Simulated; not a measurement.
## SiC: a changed input and its effect

System: SiC (2 atoms in the cell).
Method of run 1: DFT PBE, scalar-relativistic, plane waves, PAW, PAW set soft_1, no spin polarisation.

The structure derives from an entry of the Crystallography Open Database. Text and figures count atoms from 1; the logs count them from 0 in places.

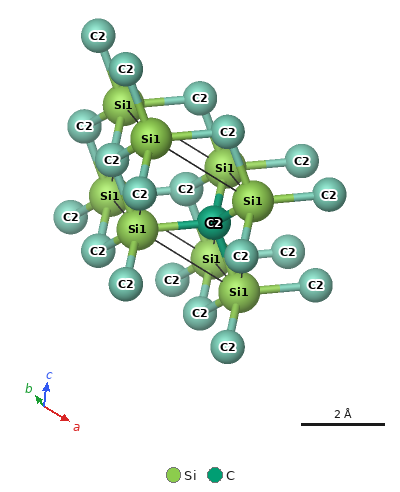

**Figure 1.** The structure as given in the input (ball-and-stick view of the reduced cell, seen slightly off an axis; neighbours outside the cell are drawn fainter; atoms are numbered from 1 in the order of the input). Near neighbours in the crystal (not all of them lie inside the picture): Si has 4 C at 1.90 Å; C has 4 Si at 1.90 Å.

## Input, run 1
```yaml
crystal:
  lattice:
    - [0.0, 2.2336236864, 2.1679288721]
    - [2.1679288721, 0.0, 2.1679288721]
    - [2.1679288721, 2.2336236864, 0.0]
  atoms:
    - { symbol: Si, position: [0.0, 0.0, 0.0] }
    - { symbol: C, position: [0.75, 0.75, 0.75] }
basis:
  ecutwfc: 520.0
kpoints:
  mp_grid: { grid: [10, 10, 10] }
hamiltonian:
  xc: pbe
  pseudopotentials: { kind: paw, paw: { folder: soft_1 } }
scf:
  occupations: { method: gaussian, width: 0.05 }
output:
  forces: true
  stress: true
  eigenvalues: true
```

Launched with:
```bash
dft run input.yaml --threads 1 --pin off --max-ram 2048MiB --backend cpu --events-out ev --progress --plain --runs-dir out
```

Hardware: 1 thread of Arm Neoverse N1, 98 GiB of memory available, shared host.

## Output, shortened to warnings, some set-up lines, iterations and results (run 1)
```
Basis set: ecut = 520 eV, 553 PW (Γ), exchange–correlation on 48×48×48 points (8 copies of the dense FFT grid, shifted against one another)
Symmetry: 8 space group operations
k-points: 102 of 1000 (time reversal used)
Initial density: superposition of atomic densities (chi_scale 0.1, normalization cell, long waves kept (reshape's long-wave potential 0.00 eV rms))
[...]
SCF iter   1: F=—  HF=-888.611044 eV  |F-HF|=—  |Δ(HF+E_count)|=         —  Δρ=1.35e-1  dr2=4.75e0  ethr=3.10e-3  ⟨swp⟩=6.2  Hψ=6920  notcnv=0
SCF iter   2: F=—  HF=-887.236812 eV  |F-HF|=—  |Δ(HF+E_count)|=    1.37e0  Δρ=4.98e-2  dr2=3.33e-1  ethr=3.10e-3  ⟨swp⟩=3.0  Hψ=2823  notcnv=0
SCF iter   3: F=—  HF=-887.156139 eV  |F-HF|=—  |Δ(HF+E_count)|=   8.07e-2  Δρ=1.97e-2  dr2=4.27e-2  ethr=3.10e-3  ⟨swp⟩=2.3  Hψ=1701  notcnv=0
SCF iter   4: F=—  HF=-887.154087 eV  |F-HF|=—  |Δ(HF+E_count)|=   2.05e-3  Δρ=1.35e-3  dr2=2.66e-4  ethr=5.33e-4  ⟨swp⟩=2.0  Hψ=1232  notcnv=0
SCF iter   5: F=—  HF=-887.154205 eV  |F-HF|=—  |Δ(HF+E_count)|=   1.18e-4  Δρ=2.27e-4  dr2=3.54e-6  ethr=3.32e-6  ⟨swp⟩=2.4  Hψ=1233  notcnv=0
SCF iter   6: F=—  HF=-887.154220 eV  |F-HF|=—  |Δ(HF+E_count)|=   1.51e-5  Δρ=5.72e-5  dr2=3.36e-7  ethr=4.43e-8  ⟨swp⟩=2.0  Hψ=1224  notcnv=0
SCF iter   7: F=-887.154220 eV  HF=-887.154220 eV  |F-HF|=1.21e-9  |Δ(HF+E_count)|=   8.99e-8  Δρ=7.24e-6  dr2=5.33e-9  ethr=1.25e-9  ⟨swp⟩=5.0  Hψ=3953  notcnv=0
SCF 1 converged in 7 iterations: F = -887.154220 eV  dr2 = 5.33e-9
SCF converged after 7 iterations
Free energy (F): -887.154220 eV
Harris-Foulkes:  -887.154220 eV  (|F-HF|=1.21e-9)
Internal energy: -887.154220 eV  (E = F + TS)
E sigma→0 (E₀):  -887.154220 eV
Fermi energy:    9.981312 eV
--- Per-component energies (eV) ---
  E_band       = 27.547657
  E_kinetic    = 132.543159
  E_local      = -96.262580  (includes V_loc(G=0)·N_el)
  E_nonlocal   = 45.030521
  E_hartree    = 31.948243
  E_xc         = -105.392266
  E_vxc        = -108.337096  (∫ρ·V_xc dr)
  E_paw        = -611.578872  (= ΣΔE_a)
  E_vpaw       = -9.322922  (= ΣTr[D̂ρ^β])
  E_aug_tail   = 0.000013  (compensation charges beyond the density's cutoff)
  E_ewald      = -283.442438
  E_smearing   = -0.000000  (= −TS)
  E_closure    = -0.000000  (closes the sum)
  Σ components = -887.154220   (vs F -887.154220, Δ=0.00e0)
--- Forces (eV/Å), atoms counted from 1 ---
  atom   1  Si    -0.00000000     0.00000000    -0.00000000
  atom   2  C      0.00000000     0.00000000     0.00000000
  max |Σ_I F_I| component: 2.78e-17 eV/Å
--- Stress (GPa, compression-positive) ---
        2.710964       0.000000       0.000000
        0.000000      -5.410576       0.000000
        0.000000       0.000000       2.710964
  P = ⅓ Tr σ = 0.0038 GPa (0.038 kbar)
```

The input of run 2 differs as follows (lines with − go, lines with + come):
```diff
-basis:
-  ecutwfc: 520.0
-  mp_grid: { grid: [10, 10, 10] }
+  mp_grid: { grid: [12, 12, 12] }
+  initial_density: { chi_scale: 0.1 }
```

Predict how the results change.

The free energy of run 2 is 0.8 meV per atom higher, the joint effect of these numerical settings. The number of SCF iterations is the same. The irreducible k-points go from 102 to 163. The plane waves at Γ go from 553 to 411.

## Output, shortened to warnings, some set-up lines, iterations and results (run 2)
```
Basis set: ecut = 420 eV, 411 PW (Γ), exchange–correlation on 48×48×48 points (8 copies of the dense FFT grid, shifted against one another)
Symmetry: 8 space group operations
k-points: 163 of 1728 (time reversal used)
Initial density: superposition of atomic densities (chi_scale 0.1, normalization cell, long waves kept (reshape's long-wave potential 0.00 eV rms))
[...]
SCF iter   1: F=—  HF=-888.608918 eV  |F-HF|=—  |Δ(HF+E_count)|=         —  Δρ=1.35e-1  dr2=4.75e0  ethr=3.10e-3  ⟨swp⟩=6.2  Hψ=10988  notcnv=0
SCF iter   2: F=—  HF=-887.235152 eV  |F-HF|=—  |Δ(HF+E_count)|=    1.37e0  Δρ=4.98e-2  dr2=3.32e-1  ethr=3.10e-3  ⟨swp⟩=3.0  Hψ=4502  notcnv=0
SCF iter   3: F=—  HF=-887.154502 eV  |F-HF|=—  |Δ(HF+E_count)|=   8.07e-2  Δρ=1.97e-2  dr2=4.27e-2  ethr=3.10e-3  ⟨swp⟩=2.3  Hψ=2697  notcnv=0
SCF iter   4: F=—  HF=-887.152436 eV  |F-HF|=—  |Δ(HF+E_count)|=   2.07e-3  Δρ=1.34e-3  dr2=2.65e-4  ethr=5.33e-4  ⟨swp⟩=2.0  Hψ=1964  notcnv=0
SCF iter   5: F=—  HF=-887.152556 eV  |F-HF|=—  |Δ(HF+E_count)|=   1.21e-4  Δρ=2.32e-4  dr2=3.77e-6  ethr=3.31e-6  ⟨swp⟩=2.3  Hψ=1949  notcnv=0
SCF iter   6: F=—  HF=-887.152570 eV  |F-HF|=—  |Δ(HF+E_count)|=   1.33e-5  Δρ=6.50e-5  dr2=4.37e-7  ethr=4.71e-8  ⟨swp⟩=2.0  Hψ=1956  notcnv=0
SCF iter   7: F=-887.152570 eV  HF=-887.152570 eV  |F-HF|=2.79e-9  |Δ(HF+E_count)|=   1.17e-7  Δρ=9.18e-6  dr2=8.67e-9  ethr=1.25e-9  ⟨swp⟩=5.1  Hψ=6278  notcnv=0
SCF 1 converged in 7 iterations: F = -887.152570 eV  dr2 = 8.67e-9
SCF converged after 7 iterations
Free energy (F): -887.152570 eV
Harris-Foulkes:  -887.152570 eV  (|F-HF|=2.79e-9)
Internal energy: -887.152570 eV  (E = F + TS)
E sigma→0 (E₀):  -887.152570 eV
Fermi energy:    9.981314 eV
--- Per-component energies (eV) ---
  E_band       = 27.547097
  E_kinetic    = 132.565076
  E_local      = -96.259148  (includes V_loc(G=0)·N_el)
  E_nonlocal   = 45.007002
  E_hartree    = 31.947146
  E_xc         = -105.398647
  E_vxc        = -108.345167  (∫ρ·V_xc dr)
  E_paw        = -611.571613  (= ΣΔE_a)
  E_vpaw       = -9.315134  (= ΣTr[D̂ρ^β])
  E_aug_tail   = 0.000053  (compensation charges beyond the density's cutoff)
  E_ewald      = -283.442438
  E_smearing   = -0.000000  (= −TS)
  E_closure    = 0.000000  (closes the sum)
  Σ components = -887.152570   (vs F -887.152570, Δ=0.00e0)
--- Forces (eV/Å), atoms counted from 1 ---
  atom   1  Si    -0.00000000     0.00000000     0.00000000
  atom   2  C      0.00000000     0.00000000     0.00000000
  max |Σ_I F_I| component: 9.71e-17 eV/Å
--- Stress (GPa, compression-positive) ---
        2.718801      -0.000000       0.000000
        0.000000      -5.401515       0.000000
        0.000000       0.000000       2.718801
  P = ⅓ Tr σ = 0.0120 GPa (0.120 kbar)
```

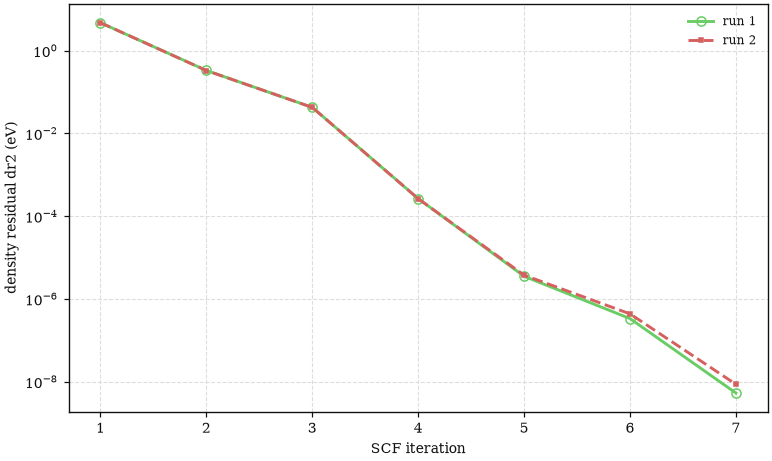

**Figure 2.** Convergence of the two runs: density residual dr2 against the SCF iteration. Run 1 takes 7 iterations in all, and run 2 takes 7.

## The two runs side by side

```tsv
quantity	run 1	run 2
outcome	converged	converged
free energy per atom (eV)	−443.5771	−443.5763
gap on the mesh (eV)	1.22	1.22
pressure (GPa)	0.00	0.01
largest force (eV/Å)	0.000	0.000
SCF iterations	7	7
irreducible k-points	102	163
plane waves at Γ	553	411
wall time (shared host)	4.7 s	5.8 s
```
